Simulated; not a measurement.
# Run report: CaMnSi, geometry relaxation (part 1 of 3)

CaMnSi (6 atoms in the cell), computed with DFT r2SCAN, scalar-relativistic, plane waves, PAW, spin-polarised.

The structure derives from an entry of the Crystallography Open Database. Figures and captions count atoms from 1; the log counts them from 0 in places.

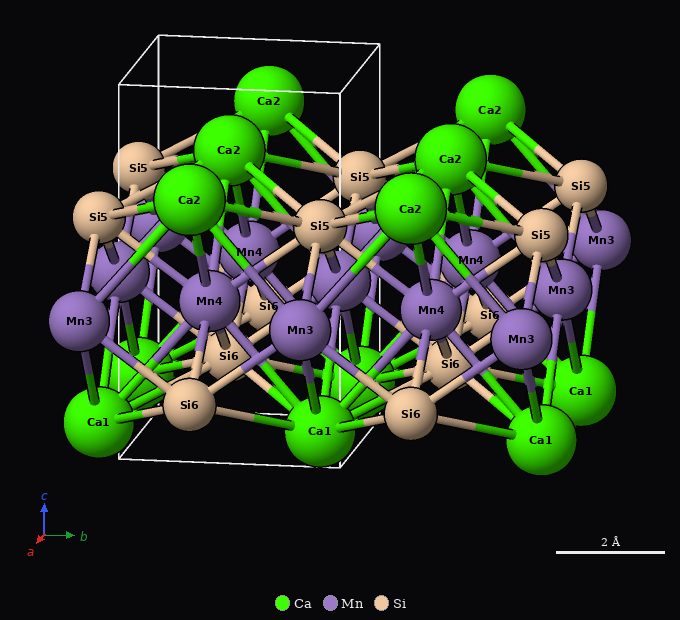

*The starting structure (ball-and-stick view of the cell of the calculation, repeated 2 × 2 × 1, seen slightly off an axis; atoms are numbered from 1 in the order of the input).*

**Input file**
```yaml
crystal:
  lattice:
    - [4.1814, 0.0, 0.0]
    - [0.0, 4.1814, 0.0]
    - [0.0, 0.0, 7.1429]
  atoms:
    - { symbol: Ca, position: [0.5, 0.0, 0.1636] }
    - { symbol: Ca, position: [0.0, 0.5, 0.8364] }
    - { symbol: Mn, position: [0.0, 0.0, 0.5], spin: 4.15 }
    - { symbol: Mn, position: [0.5, 0.5, 0.5], spin: 4.15 }
    - { symbol: Si, position: [0.5, 0.0, 0.7118] }
    - { symbol: Si, position: [0.0, 0.5, 0.2882] }
basis:
  ecutwfc: 500
kpoints:
  mp_grid: { grid: [8, 8, 6] }
hamiltonian:
  xc: r2scan
scf:
  occupations: { method: gaussian, width: 0.1 }
output:
  forces: true
  stress: true
  eigenvalues: true
  populations: true
magnetization:
  spin_polarized: true
relax:
  adjacent_minimum: "off"
  f_tol: 0.005
  max_steps: 80
  cell: { stress_tol: 0.05 }
```

Run as:
```bash
dft run input.yaml --threads 1 --pin off --max-ram 2560MiB --backend cpu --events-out ev --progress --plain --runs-dir out
```

**What the program printed**
```
Engine: dft, x86_64-unknown-linux-gnu
Pseudopotentials: kind: paw
Pseudopotential: Ca, paw, valence charge 10, recommended cutoff 500 eV (meta_gga), Ca.paw
Pseudopotential: Mn, paw, valence charge 15, recommended cutoff 500 eV (meta_gga), Mn.paw
Pseudopotential: Si, paw, valence charge 4, recommended cutoff 500 eV (meta_gga), Si.paw
Functional definition: r2SCAN
  parameter k0 = 0.174
  parameter k1 = 0.065
  parameter a1 = 4.9479
  exchange = r2scan_x(k0 = k0, k1 = k1, a1 = a1)
  correlation = r2scan_c
Crystal: 6 atoms, lattice volume = 124.887 Å³
Basis set: ecut = 500 eV, 3155 PW (Γ), exchange–correlation on 128×128×216 points (64 copies of the dense FFT grid, shifted against one another)
Bands: 40, of which v1, the nominal top of the filled ones, is band 29 counted from 1 (28 counted from 0)
Symmetry: 16 space group operations
Space group: P4/nmm (ITA 129), of the structure as read, at distance tolerance 5.0e-5 Å
Magnetic group: BNS 129.411 (UNI 1071), of the structure as read, at distance tolerance 5.0e-5 Å
k-points: 60 of 384
Non-local potential: Ca, projectors of the file, l = 0: 3, l = 1: 2, l = 2: 2
Non-local potential: Mn, projectors of the file, l = 0: 3, l = 1: 2, l = 2: 3, l = 3: 1
Non-local potential: Si, projectors of the file, l = 0: 2, l = 1: 2, l = 2: 2
PAW form: soft (Blöchl's): semilocal exchange-correlation on the pseudo side does not see the compensation charge
PAW frozen core: Ca, regenerated for the run's functional (the file was generated under x = pbe(κ = 0.804, μ = 0.2195149727645171), c = pbe(β = 0.06672455060314922))
PAW frozen core: Mn, regenerated for the run's functional (the file was generated under x = pbe(κ = 0.804, μ = 0.2195149727645171), c = pbe(β = 0.06672455060314922))
PAW frozen core: Si, regenerated for the run's functional (the file was generated under x = pbe(κ = 0.804, μ = 0.2195149727645171), c = pbe(β = 0.06672455060314922))
PAW one-centre angular grid: Ca, 302 points (default); XC on 160 Gauss nodes
PAW one-centre angular grid: Mn, 590 points (default); XC on 160 Gauss nodes
PAW one-centre angular grid: Si, 302 points (default); XC on 160 Gauss nodes
Initial density: superposition of atomic densities (chi_scale 0.1, normalization cell, long waves kept (reshape's long-wave potential 0.12 eV rms))
Starting moments: Σ|m| = 8.3 μB on 2 of 6 sites
Initial wavefunctions: pseudopotential atomic-orbital guess
Functional: x = r2scan, c = r2scan; τ floored in thin density (d = 2e-4 eV/Å³)
SCF iter   1: F=—  HF=-12731.727310 eV  |F-HF|=—  |Δ(HF+E_count)|=         —  Δρ=2.24e-2 (↑2.19e-2 ↓2.24e-2)  dr2=3.91e0  dr2_τ=1.30e-2  dr2_m=2.45e-2  M=8.468 μB ∫|m|=8.766 μB  β_m=1.00  ethr=3.10e-3  ⟨swp⟩=9.3  Hψ=23229  notcnv=0
Mixer restart at iter 1: flushing history
preconditioner: auto → Kerker (q_TF=auto, 2.401 Å⁻¹)  [metal: Δε(μ)=0.009 eV  Ē_g=5.906 eV  σ=0.100 eV  W_gap=0.05  n_scr=36 (ndim 8)  ℏωp=16.9 eV  f_vac=0.000  D(μ)=5.53/eV (n_scr^D=46)]
spin=Collinear: Kerker preconditioning applied to the charge; magnetization (m = ρ↑ − ρ↓) channel mixes plain (no charge-response kernel on spin).
SCF iter   2: F=—  HF=-12731.427916 eV  |F-HF|=—  |Δ(HF+E_count)|=   2.99e-1  Δρ=1.35e-2 (↑1.09e-2 ↓1.35e-2)  dr2=8.92e-1  dr2_τ=4.25e-3  dr2_m=5.12e-2  M=8.684 μB ∫|m|=9.145 μB  β_m=1.00  ethr=3.10e-3  ⟨swp⟩=3.0  Hψ=8633  notcnv=0  defer=374  κ⁻¹=1.0e0(r=1)
SCF iter   3: F=—  HF=-12731.495943 eV  |F-HF|=—  |Δ(HF+E_count)|=   6.80e-2  Δρ=8.64e-3 (↑7.23e-3 ↓8.64e-3)  dr2=2.57e-1  dr2_τ=3.85e-3  dr2_m=3.11e-3  M=8.680 μB ∫|m|=9.258 μB  β_m=1.00  ethr=1.54e-3  ⟨swp⟩=2.5  Hψ=6497  notcnv=0  defer=373  κ⁻¹=8.6e-2(r=2)
SCF iter   4: F=—  HF=-12731.542521 eV  |F-HF|=—  |Δ(HF+E_count)|=         —  Δρ=8.27e-3 (↑4.74e-3 ↓8.27e-3)  dr2=1.63e-1  dr2_τ=2.37e-3  dr2_m=1.20e-2  M=8.409 μB ∫|m|=9.097 μB  β_m=1.00  ethr=4.43e-4  ⟨swp⟩=2.1  Hψ=6226  notcnv=0  defer=373
Mixer restart at iter 4: flushing history
SCF iter   5: F=—  HF=-12731.740096 eV  |F-HF|=—  |Δ(HF+E_count)|=   1.98e-1  Δρ=6.03e-3 (↑3.87e-3 ↓6.03e-3)  dr2=1.44e-1  dr2_τ=1.20e-3  dr2_m=3.65e-3  M=8.296 μB ∫|m|=9.025 μB  β_m=1.00  ethr=2.81e-4  ⟨swp⟩=2.0  Hψ=5693  notcnv=0  defer=373  κ⁻¹=1.0e0(r=1)
SCF iter   6: F=—  HF=-12731.892430 eV  |F-HF|=—  |Δ(HF+E_count)|=   1.52e-1  Δρ=4.21e-3 (↑3.03e-3 ↓4.21e-3)  dr2=1.29e-1  dr2_τ=4.41e-4  dr2_m=1.02e-3  M=8.197 μB ∫|m|=8.955 μB  β_m=1.00  ethr=2.48e-4  ⟨swp⟩=2.0  Hψ=5748  notcnv=0  defer=373  κ⁻¹=2.2e-2(r=2)
SCF iter   7: F=—  HF=-12731.999266 eV  |F-HF|=—  |Δ(HF+E_count)|=   1.07e-1  Δρ=1.49e-3 (↑1.09e-3 ↓1.49e-3)  dr2=3.08e-2  dr2_τ=4.01e-5  dr2_m=4.19e-4  M=8.168 μB ∫|m|=8.894 μB  β_m=1.00  ethr=2.23e-4  ⟨swp⟩=2.2  Hψ=7381  notcnv=0  defer=377  κ⁻¹=4.2e-3(r=3)
SCF iter   8: F=—  HF=-12731.992819 eV  |F-HF|=—  |Δ(HF+E_count)|=   6.45e-3  Δρ=1.15e-3 (↑1.15e-3 ↓1.13e-3)  dr2=6.73e-3  dr2_τ=4.13e-5  dr2_m=4.14e-5  M=8.202 μB ∫|m|=8.918 μB  β_m=1.00  ethr=5.31e-5  ⟨swp⟩=2.1  Hψ=7708  notcnv=0  defer=376  κ⁻¹=1.3e-3(r=4)
SCF iter   9: F=—  HF=-12732.002021 eV  |F-HF|=—  |Δ(HF+E_count)|=   9.20e-3  Δρ=9.10e-4 (↑7.16e-4 ↓9.10e-4)  dr2=4.53e-3  dr2_τ=1.75e-5  dr2_m=3.07e-5  M=8.205 μB ∫|m|=8.932 μB  β_m=1.00  ethr=1.16e-5  ⟨swp⟩=2.0  Hψ=6222  notcnv=0  defer=372  κ⁻¹=1.0e-3(r=5)
SCF iter  10: F=—  HF=-12732.006266 eV  |F-HF|=—  |Δ(HF+E_count)|=   4.24e-3  Δρ=3.99e-4 (↑3.99e-4 ↓2.96e-4)  dr2=5.69e-4  dr2_τ=3.22e-6  dr2_m=3.56e-5  M=8.248 μB ∫|m|=8.971 μB  β_m=1.00  ethr=7.81e-6  ⟨swp⟩=2.0  Hψ=8518  notcnv=0  defer=383  κ⁻¹=2.6e-4(r=6)
SCF iter  11: F=—  HF=-12732.006655 eV  |F-HF|=—  |Δ(HF+E_count)|=   3.89e-4  Δρ=2.93e-4 (↑2.93e-4 ↓1.87e-4)  dr2=2.83e-4  dr2_τ=2.03e-6  dr2_m=1.72e-5  M=8.250 μB ∫|m|=8.968 μB  β_m=1.00  ethr=9.82e-7  ⟨swp⟩=2.0  Hψ=6499  notcnv=0  defer=383  κ⁻¹=1.5e-4(r=7)
SCF iter  12: F=—  HF=-12732.006962 eV  |F-HF|=—  |Δ(HF+E_count)|=   3.07e-4  Δρ=1.70e-4 (↑1.08e-4 ↓1.70e-4)  dr2=6.03e-5  dr2_τ=6.37e-7  dr2_m=7.84e-6  M=8.259 μB ∫|m|=8.969 μB  β_m=1.00  ethr=4.88e-7  ⟨swp⟩=2.2  Hψ=7868  notcnv=0  defer=383  κ⁻¹=8.7e-5(r=8)
SCF iter  13: F=—  HF=-12732.007068 eV  |F-HF|=—  |Δ(HF+E_count)|=   1.06e-4  Δρ=6.41e-5 (↑6.41e-5 ↓5.30e-5)  dr2=1.91e-5  dr2_τ=1.58e-7  dr2_m=2.20e-7  M=8.250 μB ∫|m|=8.966 μB  β_m=1.00  ethr=1.04e-7  ⟨swp⟩=2.0  Hψ=7729  notcnv=0  defer=383  κ⁻¹=6.5e-5(r=8)
SCF iter  14: F=—  HF=-12732.007114 eV  |F-HF|=—  |Δ(HF+E_count)|=   4.57e-5  Δρ=3.93e-5 (↑3.93e-5 ↓3.64e-5)  dr2=8.25e-6  dr2_τ=4.46e-8  dr2_m=7.42e-8  M=8.247 μB ∫|m|=8.964 μB  β_m=1.00  ethr=3.30e-8  ⟨swp⟩=2.0  Hψ=8293  notcnv=0  defer=383  κ⁻¹=7.2e-6(r=8)
SCF iter  15: F=—  HF=-12732.007127 eV  |F-HF|=—  |Δ(HF+E_count)|=   1.36e-5  Δρ=2.73e-5 (↑2.09e-5 ↓2.73e-5)  dr2=3.27e-6  dr2_τ=1.48e-8  dr2_m=1.88e-7  M=8.245 μB ∫|m|=8.962 μB  β_m=1.00  ethr=1.42e-8  ⟨swp⟩=2.0  Hψ=8316  notcnv=0  defer=383  κ⁻¹=4.2e-6(r=8)
SCF iter  16: F=—  HF=-12732.007128 eV  |F-HF|=—  |Δ(HF+E_count)|=   9.99e-7  Δρ=1.02e-5 (↑9.66e-6 ↓1.02e-5)  dr2=3.78e-7  dr2_τ=6.28e-9  dr2_m=1.38e-8  M=8.246 μB ∫|m|=8.962 μB  β_m=1.00  ethr=5.65e-9  ⟨swp⟩=2.1  Hψ=6769  notcnv=0  defer=383  κ⁻¹=4.8e-5(r=8)
SCF iter  17: F=—  HF=-12732.007128 eV  |F-HF|=—  |Δ(HF+E_count)|=   3.39e-7  Δρ=6.66e-6 (↑6.66e-6 ↓6.53e-6)  dr2=1.55e-7  dr2_τ=2.31e-9  dr2_m=3.99e-9  M=8.246 μB ∫|m|=8.962 μB  β_m=1.00  ethr=6.53e-10  ⟨swp⟩=2.5  Hψ=7496  notcnv=0  defer=383  κ⁻¹=1.5e-5(r=8)
SCF iter  18: F=—  HF=-12732.007129 eV  |F-HF|=—  |Δ(HF+E_count)|=   3.27e-7  Δρ=3.85e-6 (↑3.58e-6 ↓3.85e-6)  dr2=4.06e-8  dr2_τ=3.60e-10  dr2_m=2.09e-9  M=8.246 μB ∫|m|=8.962 μB  β_m=1.00  ethr=2.67e-10  ⟨swp⟩=2.0  Hψ=8297  notcnv=0  defer=383  κ⁻¹=3.2e-5(r=8)
SCF iter  19: F=-12732.007129 eV  HF=-12732.007129 eV  |F-HF|=9.02e-9  |Δ(HF+E_count)|=   1.94e-7  Δρ=2.60e-6 (↑2.49e-6 ↓2.60e-6)  dr2=2.71e-8  dr2_τ=1.59e-10  dr2_m=8.75e-10  M=8.246 μB ∫|m|=8.963 μB  ethr=7.00e-11  ⟨swp⟩=9.2  Hψ=22576  notcnv=0
SCF 1 converged in 19 iterations: F = -12732.007129 eV  dr2 = 2.71e-8
  greatest PAW one-centre occupation: 1.003 electrons in one spin orbital (limit 2), on the Mn atom at site 3 (counted from 0), in its partial waves of l = 1
relax step   1: F+E_penalty+E_count = -12732.00712895 eV  Δ(F+E_penalty+E_count) = +0.000e0 eV  max|allowed force component| = 3.375e-1 eV/Å  Δτ_max = 0.0000 Å  P = +0.248 GPa  Ω = 124.887 Å³  (19 SCF iters, dr2 threshold 1.00e-7 eV, accepted)
Crystal: 6 atoms, lattice volume = 127.345 Å³
Basis set: ecut = 500 eV, 3225 PW (Γ), exchange–correlation on 128×128×216 points (64 copies of the dense FFT grid, shifted against one another)
Initial density: handed on by an earlier stage of this run
Starting moments: Σ|m| = 8.3 μB on 2 of 6 sites; this step starts from the density that it was given
Initial wavefunctions: those handed on with the density
iter 1 solved again at ethr=4.12e-5 eV; its pass at ethr=3.10e-3 eV (dr2=2.39e-2 eV) is discarded
SCF iter   1: F=—  HF=-12732.002836 eV  |F-HF|=—  |Δ(HF+E_count)|=         —  Δρ=1.74e-3 (↑9.71e-4 ↓1.74e-3)  dr2=3.35e-2  dr2_τ=6.79e-3  dr2_m=9.43e-4  M=8.176 μB ∫|m|=8.927 μB  β_m=1.00  ethr=4.12e-5  ⟨swp⟩=2.0  Hψ=28433  notcnv=0
eigensolver tolerance schedule calibrated: the retry pair's looser diagonalisation under-reported the residual by θ = 0.29 (0.15/decade); ethr = c·dr2/N_el runs at the constant in force after the calibration composes with the one it found (an armed cap, an earlier calibration), c = 4.3e-2
preconditioner: auto → Kerker (q_TF=auto, 2.393 Å⁻¹)  [metal: Δε(μ)=0.009 eV  Ē_g=6.047 eV  σ=0.100 eV  W_gap=0.05  n_scr=36 (ndim 8)  ℏωp=16.8 eV  f_vac=0.000  D(μ)=3.49/eV (n_scr^D=20)]
spin=Collinear: Kerker preconditioning applied to the charge; magnetization (m = ρ↑ − ρ↓) channel mixes plain (no charge-response kernel on spin).
SCF iter   2: F=—  HF=-12732.033649 eV  |F-HF|=—  |Δ(HF+E_count)|=   3.08e-2  Δρ=8.86e-4 (↑8.13e-4 ↓8.86e-4)  dr2=2.13e-2  dr2_τ=1.91e-5  dr2_m=4.33e-5  M=8.190 μB ∫|m|=8.924 μB  β_m=1.00  ethr=2.47e-5  ⟨swp⟩=2.0  Hψ=8636  notcnv=0  κ⁻¹=1.0e0(r=1)
SCF iter   3: F=—  HF=-12732.033880 eV  |F-HF|=—  |Δ(HF+E_count)|=   2.31e-4  Δρ=6.65e-4 (↑5.97e-4 ↓6.65e-4)  dr2=1.35e-2  dr2_τ=1.80e-5  dr2_m=9.76e-6  M=8.190 μB ∫|m|=8.918 μB  β_m=1.00  ethr=1.57e-5  ⟨swp⟩=1.6  Hψ=5143  notcnv=0  κ⁻¹=1.0e-1(r=2)
SCF iter   4: F=—  HF=-12732.030436 eV  |F-HF|=—  |Δ(HF+E_count)|=   3.44e-3  Δρ=4.33e-4 (↑4.11e-4 ↓4.33e-4)  dr2=3.61e-4  dr2_τ=6.64e-6  dr2_m=9.36e-5  M=8.166 μB ∫|m|=8.899 μB  β_m=1.00  ethr=9.95e-6  ⟨swp⟩=2.1  Hψ=7652  notcnv=0  defer=2  κ⁻¹=9.7e-3(r=3)
SCF iter   5: F=—  HF=-12732.031124 eV  |F-HF|=—  |Δ(HF+E_count)|=   6.88e-4  Δρ=2.69e-4 (↑2.33e-4 ↓2.69e-4)  dr2=1.51e-4  dr2_τ=3.85e-6  dr2_m=4.86e-6  M=8.161 μB ∫|m|=8.904 μB  β_m=1.00  ethr=2.67e-7  ⟨swp⟩=2.1  Hψ=8048  notcnv=0  defer=3  κ⁻¹=7.2e-3(r=4)
SCF iter   6: F=—  HF=-12732.031834 eV  |F-HF|=—  |Δ(HF+E_count)|=   7.10e-4  Δρ=2.20e-4 (↑1.43e-4 ↓2.20e-4)  dr2=8.31e-5  dr2_τ=1.92e-6  dr2_m=6.82e-6  M=8.165 μB ∫|m|=8.911 μB  β_m=1.00  ethr=1.12e-7  ⟨swp⟩=2.0  Hψ=7944  notcnv=0  defer=3  κ⁻¹=7.8e-4(r=5)
SCF iter   7: F=—  HF=-12732.032429 eV  |F-HF|=—  |Δ(HF+E_count)|=   5.95e-4  Δρ=1.24e-4 (↑6.74e-5 ↓1.24e-4)  dr2=3.89e-5  dr2_τ=4.85e-7  dr2_m=1.74e-6  M=8.177 μB ∫|m|=8.918 μB  β_m=1.00  ethr=6.14e-8  ⟨swp⟩=2.0  Hψ=8321  notcnv=0  defer=3  κ⁻¹=8.4e-5(r=6)
SCF iter   8: F=—  HF=-12732.032694 eV  |F-HF|=—  |Δ(HF+E_count)|=   2.66e-4  Δρ=6.43e-5 (↑3.95e-5 ↓6.43e-5)  dr2=1.62e-5  dr2_τ=8.91e-8  dr2_m=6.83e-7  M=8.187 μB ∫|m|=8.923 μB  β_m=1.00  ethr=2.87e-8  ⟨swp⟩=2.1  Hψ=8204  notcnv=0  defer=3  κ⁻¹=2.4e-5(r=7)
SCF iter   9: F=—  HF=-12732.032810 eV  |F-HF|=—  |Δ(HF+E_count)|=   1.16e-4  Δρ=3.15e-5 (↑2.36e-5 ↓3.15e-5)  dr2=3.10e-6  dr2_τ=3.61e-8  dr2_m=1.80e-7  M=8.194 μB ∫|m|=8.928 μB  β_m=1.00  ethr=1.19e-8  ⟨swp⟩=2.6  Hψ=8869  notcnv=0  defer=5  κ⁻¹=1.6e-5(r=8)
SCF iter  10: F=—  HF=-12732.032828 eV  |F-HF|=—  |Δ(HF+E_count)|=   1.74e-5  Δρ=1.81e-5 (↑1.81e-5 ↓1.61e-5)  dr2=1.01e-6  dr2_τ=1.32e-8  dr2_m=4.54e-8  M=8.197 μB ∫|m|=8.931 μB  β_m=1.00  ethr=2.29e-9  ⟨swp⟩=2.5  Hψ=9091  notcnv=0  defer=5  κ⁻¹=7.7e-6(r=8)
SCF iter  11: F=—  HF=-12732.032829 eV  |F-HF|=—  |Δ(HF+E_count)|=   1.10e-6  Δρ=8.00e-6 (↑8.00e-6 ↓7.16e-6)  dr2=2.86e-7  dr2_τ=1.86e-9  dr2_m=6.27e-9  M=8.197 μB ∫|m|=8.931 μB  β_m=1.00  ethr=7.45e-10  ⟨swp⟩=2.0  Hψ=8316  notcnv=0  defer=5  κ⁻¹=2.1e-6(r=8)
SCF iter  12: F=—  HF=-12732.032830 eV  |F-HF|=—  |Δ(HF+E_count)|=   6.57e-7  Δρ=1.14e-5 (↑5.27e-6 ↓1.14e-5)  dr2=6.17e-7  dr2_τ=1.87e-9  dr2_m=1.91e-8  M=8.198 μB ∫|m|=8.931 μB  β_m=1.00  ethr=2.11e-10  ⟨swp⟩=2.4  Hψ=8779  notcnv=0  defer=5  κ⁻¹=6.3e-5(r=8)
SCF iter  13: F=-12732.032830 eV  HF=-12732.032830 eV  |F-HF|=2.08e-8  |Δ(HF+E_count)|=   1.69e-8  Δρ=2.42e-6 (↑2.42e-6 ↓2.28e-6)  dr2=2.25e-8  dr2_τ=1.76e-10  dr2_m=2.25e-9  M=8.198 μB ∫|m|=8.931 μB  ethr=2.11e-10  ⟨swp⟩=4.0  Hψ=16793  notcnv=0
the search or the solves at the SCF's close seem to have found levels that the self-consistency loop had missed (the run counts 1). By its estimate they hold under 1e-12 electrons; where the run keeps them, the occupations were computed again with them
SCF 2 converged in 13 iterations: F = -12732.032830 eV  dr2 = 2.25e-8
[... from here on the iterations of each SCF are left out, up to the last one ...]
relax step   2: F+E_penalty+E_count = -12732.03282964 eV  Δ(F+E_penalty+E_count) = -2.570e-2 eV  max|allowed force component| = 6.222e-2 eV/Å  Δτ_max = 0.0563 Å  P = -0.799 GPa  Ω = 127.345 Å³  energy of the carried Pulay correction = -5.908e-4 eV  (13 SCF iters, dr2 threshold 6.00e-7 eV, accepted)
Crystal: 6 atoms, lattice volume = 126.135 Å³
Basis set: ecut = 500 eV, 3209 PW (Γ), exchange–correlation on 128×128×216 points (64 copies of the dense FFT grid, shifted against one another)
eigensolver tolerance schedule calibrated: the retry pair's looser diagonalisation under-reported the residual by θ = 0.31 (0.12/decade); ethr = c·dr2/N_el runs at the constant in force after the calibration composes with the one it found (an armed cap, an earlier calibration), c = 7.4e-2
preconditioner: auto → Kerker (q_TF=auto, 1.834 Å⁻¹)  [metal: Δε(μ)=0.015 eV  Ē_g=6.053 eV  σ=0.100 eV  W_gap=0.08  n_scr=16 (ndim 8)  ℏωp=16.9 eV  f_vac=0.000  D(μ)=3.49/eV (n_scr^D=20)]
spin=Collinear: Kerker preconditioning applied to the charge; magnetization (m = ρ↑ − ρ↓) channel mixes plain (no charge-response kernel on spin).
the search or the solves at the SCF's close seem to have found levels that the self-consistency loop had missed (the run counts 1). By its estimate they hold under 1e-12 electrons; where the run keeps them, the occupations were computed again with them
SCF 3 converged in 11 iterations: F = -12732.040168 eV  dr2 = 8.02e-8
relax step   3: F+E_penalty+E_count = -12732.04016769 eV  Δ(F+E_penalty+E_count) = -7.338e-3 eV  max|allowed force component| = 2.050e-2 eV/Å  Δτ_max = 0.0101 Å  P = -0.290 GPa  Ω = 126.135 Å³  energy of the carried Pulay correction = -3.013e-4 eV  (11 SCF iters, dr2 threshold 6.00e-7 eV, accepted)
Crystal: 6 atoms, lattice volume = 125.420 Å³
Basis set: ecut = 500 eV, 3193 PW (Γ), exchange–correlation on 128×128×216 points (64 copies of the dense FFT grid, shifted against one another)
preconditioner: auto → Kerker (q_TF=auto, 1.835 Å⁻¹)  [metal: Δε(μ)=0.025 eV  Ē_g=6.056 eV  σ=0.100 eV  W_gap=0.14  n_scr=16 (ndim 8)  ℏωp=16.9 eV  f_vac=0.000  D(μ)=3.54/eV (n_scr^D=20)]
spin=Collinear: Kerker preconditioning applied to the charge; magnetization (m = ρ↑ − ρ↓) channel mixes plain (no charge-response kernel on spin).
the search or the solves at the SCF's close seem to have found levels that the self-consistency loop had missed (the run counts 3). By its estimate they hold under 1e-12 electrons; where the run keeps them, the occupations were computed again with them
SCF 4 converged in 10 iterations: F = -12732.041533 eV  dr2 = 4.41e-7
relax step   4: F+E_penalty+E_count = -12732.04153261 eV  Δ(F+E_penalty+E_count) = -1.365e-3 eV  max|allowed force component| = 1.586e-3 eV/Å  Δτ_max = 0.0053 Å  P = +0.010 GPa  Ω = 125.420 Å³  energy of the carried Pulay correction = -1.291e-4 eV  (10 SCF iters, dr2 threshold 5.05e-7 eV, accepted)
Initial wavefunctions: pseudopotential atomic-orbital guess (no wavefunctions were taken with the density)
iter 1 solved again at ethr=2.92e-7 eV; its pass at ethr=3.10e-3 eV (dr2=1.69e-4 eV) is discarded
```

Run time: the r2SCAN cell relaxation behind this (6 atoms in its input) took 8.7 min on one thread of Intel Xeon Platinum 8259CL (Skylake/Cascade Lake). The host was shared, and the program was a development build.
